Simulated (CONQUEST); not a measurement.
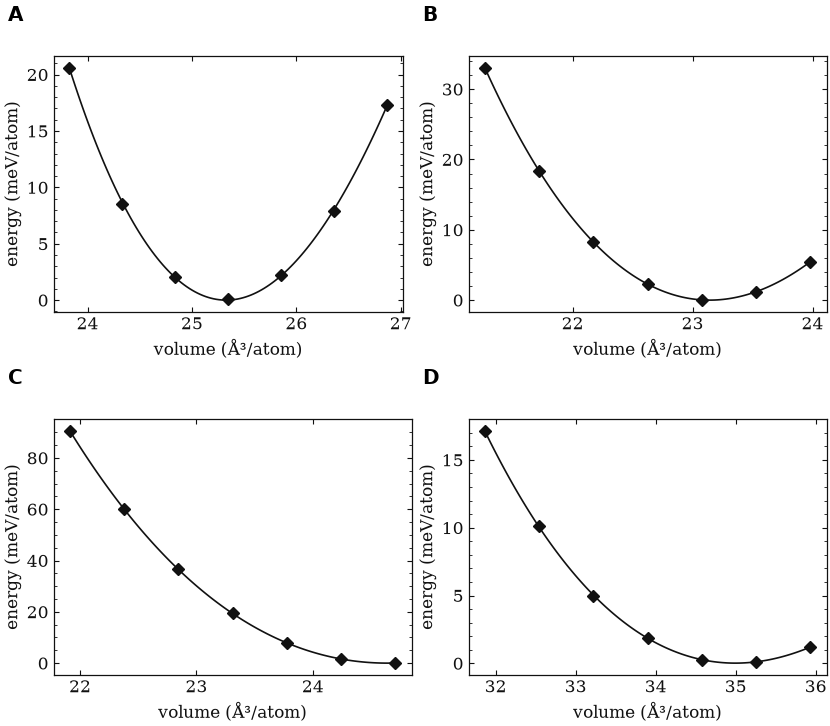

Each panel shows the energy against volume for one of these solids: LaBiS₂O, P4/nmm (No. 129); NaI, Fm-3m (No. 225); SbAs, R-3m (No. 166); SrAl₂Si₂, P-3m1 (No. 164).

Method: DFT in numerical atomic orbitals with pseudopotentials, no spin polarisation; energies at scaled volumes of the given cell, shape and fractions fixed, counted from the fit's minimum, third-order Birch-Murnaghan fit (CONQUEST 1.3). Level: PBE.

Question: Match the panels to the solids.

Answer: A is SbAs (energy from 0.09 meV/atom to 20.61 meV/atom, V0 25.33 Å³/atom, B0 65.9 GPa); B is SrAl₂Si₂ (energy from 0.02 meV/atom to 33.05 meV/atom, V0 23.14 Å³/atom, B0 60.8 GPa); C is LaBiS₂O (energy from 0.07 meV/atom to 90.62 meV/atom, V0 24.64 Å³/atom, B0 78.5 GPa); D is NaI (energy from 0.09 meV/atom to 17.15 meV/atom, V0 34.99 Å³/atom, B0 16 GPa).

For LaBiS₂O, limits of the calculation: the fit and the printed pressures don't fully agree, or the minimum lies near the end of the range; small atomic basis; spin-orbit coupling left out, heavy elements; shape and atomic fractions are frozen while scaling, which makes layered, chain and framework solids too stiff.

For NaI, limits of the calculation: small atomic basis.

For SbAs, limits of the calculation: shape and atomic fractions are frozen while scaling, which makes layered, chain and framework solids too stiff.

For SrAl₂Si₂, limits of the calculation: shape and atomic fractions are frozen while scaling, which makes layered, chain and framework solids too stiff.

Run times: 4 timed runs behind this (PBE equation of state) needed 3.2 to 25 min of wall time each, on one thread of various Intel Xeon processors. The hosts were shared with other jobs, which can slow a run.
